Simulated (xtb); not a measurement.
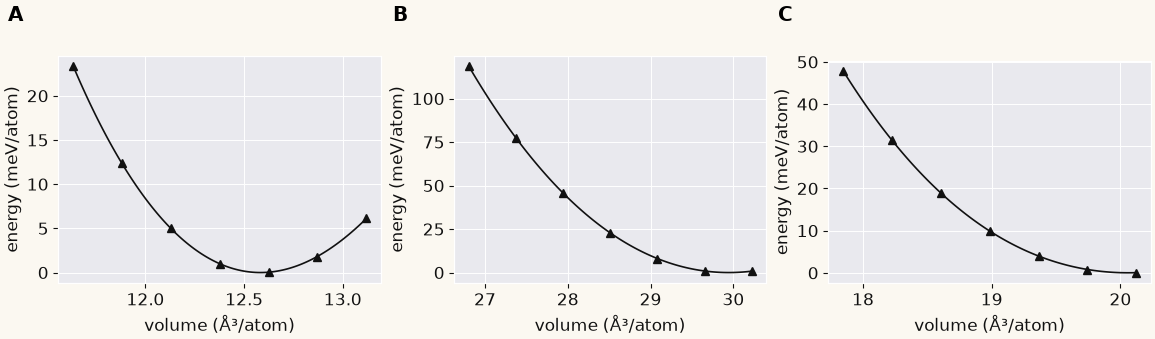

Each panel shows the energy against volume for one of these solids: TaCuN₂, R-3m (No. 166); TaS₂, P-3m1 (No. 164); TbTe, Fm-3m (No. 225).

Method: interatomic potential or force field; energies at scaled volumes of the given cell, shape and fractions fixed, counted from the fit's minimum, third-order Birch-Murnaghan fit (xtb 6.7.1).

**Match the panels to the solids.**

A is TaCuN₂ (energy from 0.08 meV/atom to 23.38 meV/atom, V0 12.58 Å³/atom, B0 91.9 GPa); B is TbTe (energy from 1 meV/atom to 119 meV/atom, V0 29.94 Å³/atom, B0 100 GPa); C is TaS₂ (energy from 0.04 meV/atom to 47.93 meV/atom, V0 20.06 Å³/atom, B0 49 GPa).

For TaCuN₂, limits of the calculation: periodic GFN-FF energy per atom depends on the supercell; shape and atomic fractions are frozen while scaling, which makes layered, chain and framework solids too stiff.

For TaS₂, limits of the calculation: the fit and the printed pressures don't fully agree, or the minimum lies near the end of the range; periodic GFN-FF energy per atom depends on the supercell; shape and atomic fractions are frozen while scaling, which makes layered, chain and framework solids too stiff.

For TbTe, limits of the calculation: periodic GFN-FF energy per atom depends on the supercell; state breaks the symmetry of the cell.

Cost: 3 timed runs behind this took 0.35 to 0.54 s of wall time each, on one thread of Arm Neoverse N1 or Intel Xeon Platinum 8259CL (Skylake/Cascade Lake). Launch command: `xtb POSCAR --gfnff --grad`. The hosts were shared with other jobs.
